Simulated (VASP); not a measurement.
# Energy of TiAl3 along an even scaling of the cell

System: TiAl3 (I4/mmm, 4 atoms in the cell).
Method: Kohn-Sham DFT of a periodic cell, PBEsol, VASP PAW PBE potentials, recommended, no spin polarisation (VASP 6.6.1).

The 7 runs differ only in the geometry, by an even scaling of the cell at fixed fractional positions. The structure derives from a Materials Project entry.

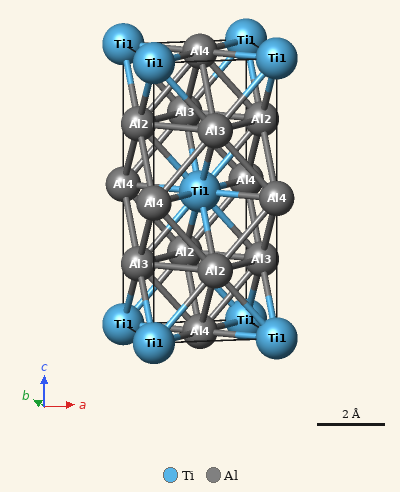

Figure 1. The structure of run 4 (ball-and-stick view of the cell 2 times as large as that of the calculation, set on its symmetry axes, seen slightly off an axis; atoms are numbered from 1 in the order of the input). An atom can appear more than once, as a periodic image.

## INCAR of run 4
```
PREC     = Accurate       # precision mode
ENCUT    = 520            # plane-wave cutoff, eV
EDIFF    = 1E-7           # SCF threshold, eV
ISMEAR   = -1             # smearing method
SIGMA    = 0.05           # smearing width, eV
LREAL    = F              # projectors in reciprocal space
LASPH    = T              # aspherical terms in the spheres
NELM     = 100            # most SCF steps
ALGO     = Normal         # electronic algorithm
ISIF     = 2              # what is computed and relaxed
LWAVE    = F              # write WAVECAR
LCHARG   = F              # write CHGCAR
GGA      = PS             # functional
NBANDS   = 18             # bands
```

## KPOINTS of run 4
```
regular mesh
0
Gamma
  10 10 10
```

## POSCAR of run 4
```
TiAl3
1.0
   -1.9111067713      1.9111067713      4.2806687947
    1.9111067713     -1.9111067713      4.2806687947
    1.9111067713      1.9111067713     -4.2806687947
Ti Al
1 3
Direct
    0.0000000000      0.0000000000      0.0000000000
    0.2500000000      0.7500000000      0.5000000000
    0.7500000000      0.2500000000      0.5000000000
    0.5000000000      0.5000000000      0.0000000000
```

Command:
```bash
cat potpaw_PBE.64/Ti_sv/POTCAR potpaw_PBE.64/Al/POTCAR > POTCAR
mpirun -np 1 vasp_std > vasp.out
```

Lattice vectors (Å) and fractional positions of run 4:
```
  -1.911107    1.911107    4.280669
   1.911107   -1.911107    4.280669
   1.911107    1.911107   -4.280669
Ti  0.000000  0.000000  0.000000
Al  0.250000  0.750000  0.500000
Al  0.750000  0.250000  0.500000
Al  0.500000  0.500000  0.000000
```

Run 5 differs from it as follows:
```diff
-   -1.9111067713      1.9111067713      4.2806687947
-    1.9111067713     -1.9111067713      4.2806687947
-    1.9111067713      1.9111067713     -4.2806687947
+   -1.9237634764      1.9237634764      4.3090184209
+    1.9237634764     -1.9237634764      4.3090184209
+    1.9237634764      1.9237634764     -4.3090184209
```

## Results, with one run withheld

```tsv
run	volume per atom (Å³)	free energy per atom, from the lowest run given (meV)	pressure (GPa)
1	14.696	19.30	7.31
2	15.009	7.78	4.48
3	15.322	1.51	1.92
4	15.634	0.00	−0.39
5	15.947	?	?
6	16.260	9.44	−4.37
7	16.572	19.61	−6.07
```

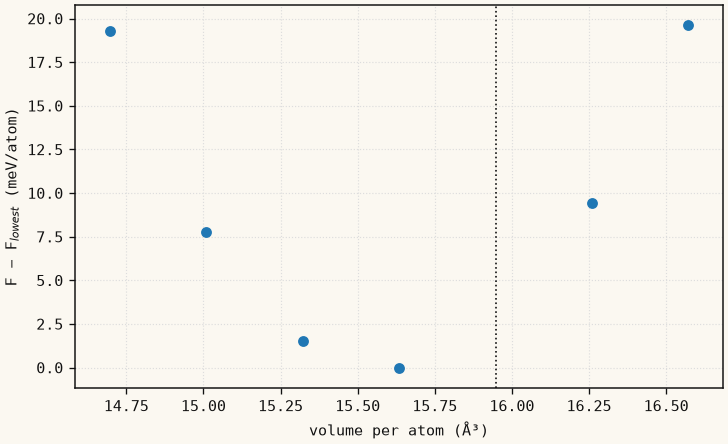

Figure 2. Free energy per atom of the runs given; the dotted line marks run 5.

Estimate the energy of run 5 from the others.

A cubic polynomial in V^(−2/3) (the Birch–Murnaghan form), fitted to the 6 runs given, misses them by under 0.01 meV per atom. With x = V^(−2/3) − 0.16045 Å⁻², it reads F = −0.046312 + 160.11 x + 4.7423e+05 x² − 82660 x³ (meV per atom). At run 5 it gives 2.77 meV per atom, and the run itself gives 2.78. The slope of the fit gives a pressure −dF/dV of −2.45 GPa there, and the run prints −2.48 GPa. The fit has its minimum at 15.584 Å³ per atom, where V d²F/dV² gives 111 GPa. Cell shape and fractional positions are held, so this is the stiffness under even scaling; the relaxed bulk modulus wasn't computed.

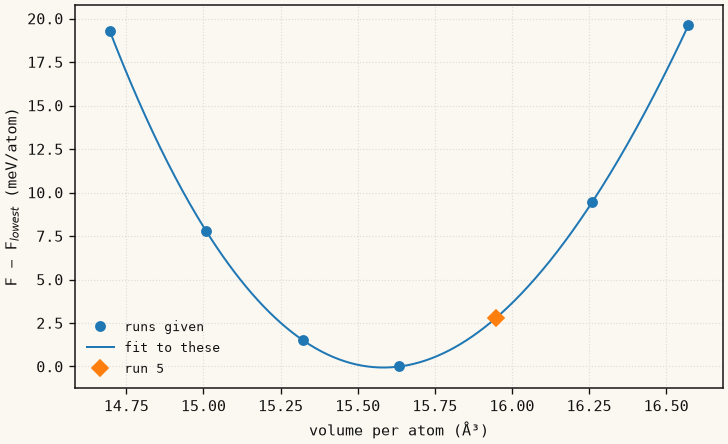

Figure 3. The fit and the withheld run.

## OSZICAR and lines of OUTCAR (run 5)
```
N       E                     dE             d eps       ncg     rms          rms(c)
DAV:   1     0.118710748751E+03    0.11871E+03   -0.92486E+03  3672   0.108E+03
DAV:   2    -0.156718855678E+02   -0.13438E+03   -0.13097E+03  3718   0.280E+02
DAV:   3    -0.241306918709E+02   -0.84588E+01   -0.82875E+01  5744   0.654E+01
DAV:   4    -0.243662921732E+02   -0.23560E+00   -0.23501E+00  4720   0.100E+01
DAV:   5    -0.243741990567E+02   -0.79069E-02   -0.79056E-02  5564   0.182E+00    0.112E+01
DAV:   6    -0.230655258232E+02    0.13087E+01   -0.21520E+01  5052   0.353E+01    0.708E+00
DAV:   7    -0.223228392313E+02    0.74269E+00   -0.86981E+00  4690   0.208E+01    0.311E+00
DAV:   8    -0.222850121058E+02    0.37827E-01   -0.12543E+00  4660   0.879E+00    0.191E+00
DAV:   9    -0.222245428088E+02    0.60469E-01   -0.42545E-01  4728   0.490E+00    0.266E-01
DAV:  10    -0.222266085303E+02   -0.20657E-02   -0.10942E-02  4562   0.688E-01    0.340E-01
DAV:  11    -0.222245263307E+02    0.20822E-02   -0.78366E-03  5150   0.595E-01    0.655E-02
DAV:  12    -0.222244995696E+02    0.26761E-04   -0.40248E-04  4912   0.138E-01    0.441E-02
DAV:  13    -0.222245003729E+02   -0.80331E-06   -0.68113E-06  4158   0.193E-02    0.566E-02
DAV:  14    -0.222244991690E+02    0.12039E-05   -0.63539E-06  4984   0.201E-02    0.143E-02
DAV:  15    -0.222244986163E+02    0.55271E-06   -0.13899E-06  4670   0.829E-03    0.102E-02
DAV:  16    -0.222244985691E+02    0.47192E-07   -0.18868E-07  3380   0.336E-03
   1 F= -.22224499E+02 E0= -.22217644E+02  d E =-.137083E-01
[... from OUTCAR:]
  free energy    TOTEN  =       -22.22449857 eV
  energy without entropy =      -22.21079023  energy(sigma->0) =      -22.21764440
 E-fermi :   8.0821     XC(G=0): -10.7979     alpha+bet :-15.9479
  free  energy   TOTEN  =       -22.2244985691 eV
  energy  without entropy=      -22.2107902344  energy(sigma->0) =      -22.21764440
```

Wall times with 4 atoms in the input: PBEsol single point, 88 s; PBEsol equation of state (6 runs), 79 to 95 s each. They ran on one MPI rank of Intel Xeon 6975P-C (Granite Rapids). Each time covers all that its run computed. The hosts were shared with other jobs, which can slow a run.
